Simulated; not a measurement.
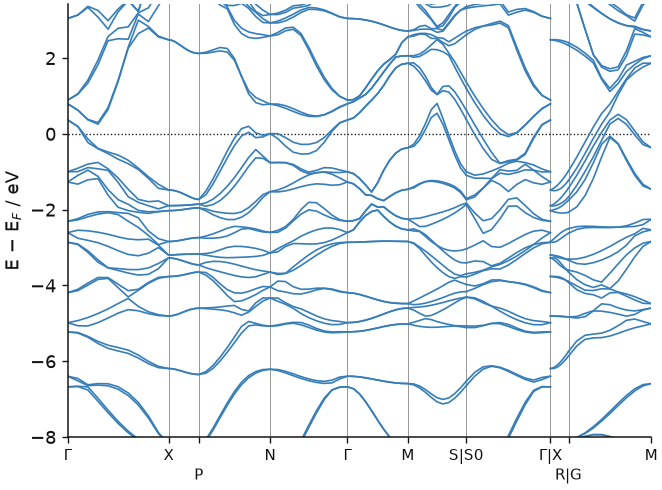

Band structure. Energies are counted from the Fermi level.

> What lattice type does the k path imply?

A body-centred tetragonal lattice: the path Γ–X–P–N–Γ–M–S|S0–Γ|X–R|G–M runs through the special points of its Brillouin zone.

Calculation on CaSi₃Ir, space group I4mm (No. 107), 5 atoms in the cell, CaSi3Ir type.

Computed with an electronic-structure code: DFT PBEsol, spin-orbit coupling, plane waves, PAW, 8×8×8 k mesh, Gaussian smearing of 0.05 eV.

> Is there a gap at the Fermi level?

A metal: bands cross the Fermi level along this path.

> Which levels at Γ lie nearest to the Fermi level?

At Γ the nearest levels lie 1.00 eV below and 0.36 eV above the Fermi level.

Time and hardware: the PBEsol single point with spin-orbit coupling behind this took 40 s of wall time on 8 threads of Arm Neoverse V2. Shared host; development build.
